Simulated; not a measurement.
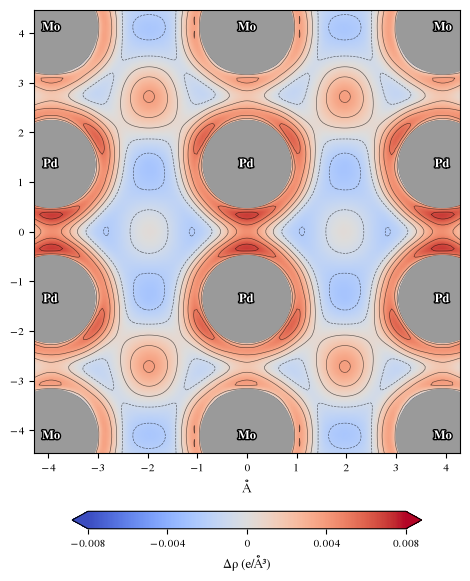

MoPd2: difference of two self-consistent densities at the same geometry, ρ(LDA) − ρ(PBE), on the (100) plane of the conventional cell. Grey discs cover the cores, where the PAW densities can't be compared. Cores are masked to 1.0 Å (Mo) and 0.9 Å (Pd).

Space group Immm. The cell comes from a database of computed structures, not from a measurement.

Both runs: unnamed code, scalar-relativistic, plane waves and PAW, same cutoff, k-points and PAW files (made with PBE).

What differs between the two levels of theory?

Answer. Against PBE, and outside the masked cores, the largest gain, 0.007 e/Å³, lies 1.0 Å from a palladium nucleus, and the largest loss, 0.003 e/Å³, lies 1.8 Å from a molybdenum nucleus and 1.9 Å from a palladium one.
- Bader charges are Mo +0.81 and Pd −0.40 e with PBE and Mo +0.80 and Pd −0.40 e with LDA. Among metals such charges hang on how the charge between the atoms is shared out.
- At this volume the pressure is 4 GPa with PBE and −11 GPa with LDA.

Of two timed runs behind this (inputs of 3 atoms), the shorter took 38 s of wall time and the longer 48 s, on one thread of Arm Neoverse V1. Launch command: `dft run input.yaml --threads 1 --pin off --max-ram 2560MiB --backend cpu --events-out ev --progress --plain --runs-dir out`. The hosts were shared, and the program was a development build.
